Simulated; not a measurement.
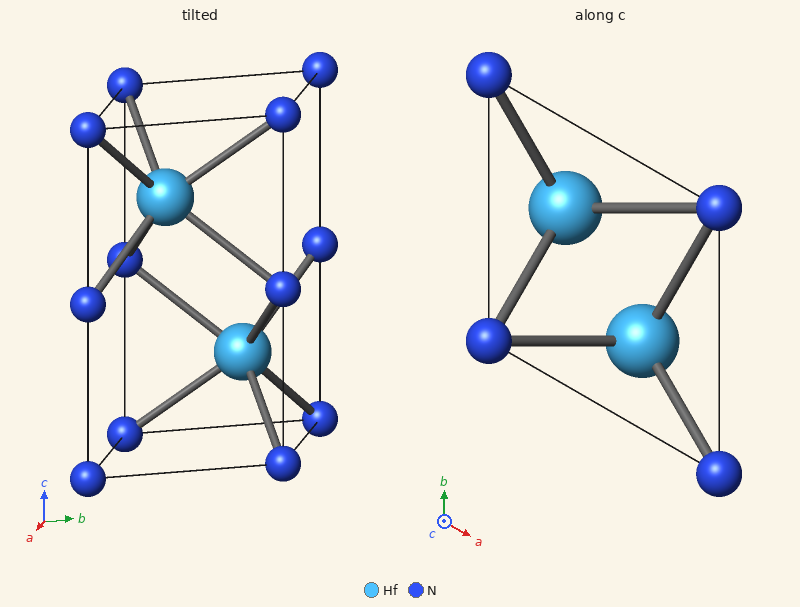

The image is a ball-and-stick drawing of a crystal, viewed slightly off an axis and along the c axis. The parallelepiped is the conventional unit cell. Cell: a = 3.16 Å, b = 3.16 Å, c = 5.45 Å, α = 90.00°, β = 90.00°, γ = 120.00°.

The initial geometry was a structure listed in the Materials Project. Earlier steps of the study may have refined or changed the cell and positions. An electronic-structure calculation with the program was run on it.

**Explain the picture.**

It has the composition HfN. The symmetry is that of P6_3/mmc (No. 194), on a primitive hexagonal lattice. Its structure type: anti-NiAs type. Counting shared atoms by their share gives 2 Hf, 2 N, or 4 atoms. By contacts within bonding range, the coordination numbers are Hf 12 and N 6. Some metal-metal contacts may not be counted.

Run with DFT r2SCAN, scalar-relativistic, plane waves, PAW and these settings: a 500 eV plane-wave basis, Brillouin-zone sampling on an 18×18×8 mesh, Gaussian smearing of 0.1 eV, no spin polarisation.

**Is it conducting or gapped at this level?**

No gap: in this calculation bands cross the Fermi level.

**State the Bader charges by element.**

Hf +1.93 e; N -1.93 e.

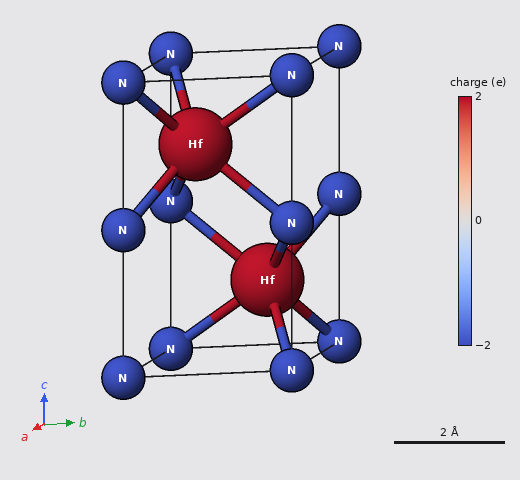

The atoms coloured by those charges. The run's cell of 4 atoms is drawn.

**Can this geometry be taken as optimised?**

No. All forces vanish to within 0.01 eV/Å. The pressure is -3.9 GPa, so the cell would contract.

Cost: the r2SCAN single point behind this (4 atoms in its input) took 1.8 min on one thread of Arm Neoverse V2, with a peak memory of 0.97 GiB. Launch command: `dft run input.yaml --threads 1 --pin off --max-ram 2560MiB --backend cpu --events-out ev --progress --plain --runs-dir out`. The host was shared, and the program was a development build.
